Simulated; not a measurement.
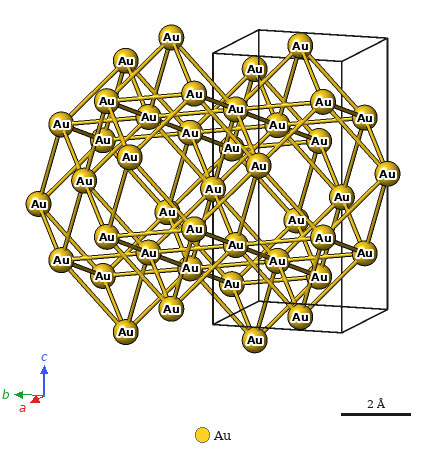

Starting structure of a crystal of Au (set up in I4/mmm). A ball-and-stick model of the conventional cell (2 times the calculation's cell), repeated 2 × 2 × 1 with one cell outlined, seen from a free direction. Lengths and directions refer to the drawn axes.

Case: 2 of 2 Li taken out, relaxed.

Method: DFT PBE, scalar-relativistic, plane waves, PAW.

Input
```yaml
crystal:
  lattice:
    - [-1.992459162, 1.992459162, 4.0200048625]
    - [1.992459162, -1.992459162, 4.0200048625]
    - [1.992459162, 1.992459162, -4.0200048625]
  atoms:
    - { symbol: Au, position: [0.75, 0.25, 0.5] }
    - { symbol: Au, position: [0.25, 0.75, 0.5] }
    - { symbol: Au, position: [0.5, 0.5, 0.0] }
basis:
  ecutwfc: 420
kpoints:
  mp_grid: { grid: [12, 12, 12] }
hamiltonian:
  xc: pbe
scf:
  occupations: { method: gaussian, width: 0.1 }
output:
  forces: true
  stress: true
  eigenvalues: true
relax:
  adjacent_minimum: "off"
  f_tol: 0.025
  max_steps: 70
  cell: { stress_tol: 0.12 }
```

Launched with:
```bash
dft run input.yaml --threads 2 --pin off --max-ram 5120MiB --backend cpu --events-out ev --progress --plain --runs-dir out
```

### Where does the relaxation end?

No atom moves by more than 0.005 Å relative to the cell. Cell: a = b 3.985 → 3.981 Å (−0.1 %), c 8.040 → 8.078 Å (+0.5 %). Volume +0.3 %. Some distances before and after: Au1–Au3 2.830 → 2.836 Å. The space group stays I4/mmm (No. 139). The energy falls by 0.1 meV per atom in 2 accepted moves (3 points after the start). All forces vanish by symmetry, so only the cell relaxes. The pressure goes from 0.21 to −0.05 GPa. The SCF was repeated once at an unchanged geometry on a basis and grid sized afresh for the cell, which shifted the energy by less than 0.05 meV per atom at most. Cost: 57 s on 2 threads of Intel(R) Xeon(R) Processor @ 2.50GHz (Skylake/Cascade Lake), on a shared host, peak memory 0.58 GiB.

Step by step:

```csv
step,"E − E(0), meV/atom","pressure, GPa","volume, Å³/atom",note
0,0.00,0.21,21.279,
1,-0.04,-0.30,21.386,
2,-0.12,-0.05,21.336,
3,-0.13,-0.05,21.336,"same geometry, new basis"
```
